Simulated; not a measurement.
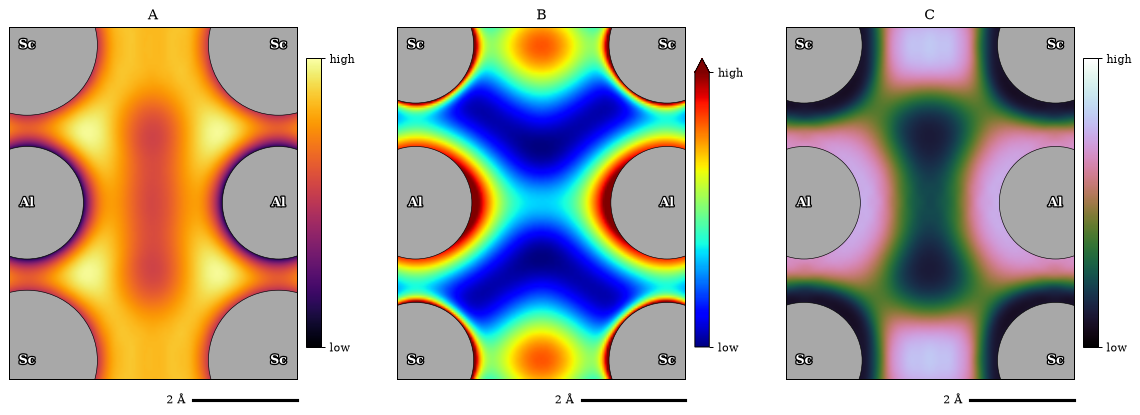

Sc$_{2}$Al: 3 fields on the (100) plane of the conventional cell, with unlabelled colour scales. Grey discs cover the atomic cores.

Space group P6₃/mmc; a cell that goes back to a database of computed crystals (as listed there, or changed since), not necessarily the ambient phase.

Theory: DFT PBEsol, scalar-relativistic, plane waves, PAW.

The panels show electron localisation function, electrostatic potential energy of an electron and valence pseudo-density in some order. Assign them.

Panel A: electrostatic potential energy of an electron (low next to the atoms, rising into the space between them). Panel B: valence pseudo-density. Panel C: electron localisation function. From the grid: Sc–Al (3.04 Å): ρ at the midpoint is about 0.15 e/Å³; the ELF peaks at about 0.65 in the valence shell of Al, 1.1 Å from its nucleus, and is about 0.40 at the midpoint.

Cost: a run of the PBEsol cell relaxation behind this (6 atoms in its input) needed 85 s of wall time on one thread of Intel Xeon Platinum 8259CL (Skylake/Cascade Lake), with a peak memory of 0.6 GiB. The host was shared, so the time is rough. The program was a development build.
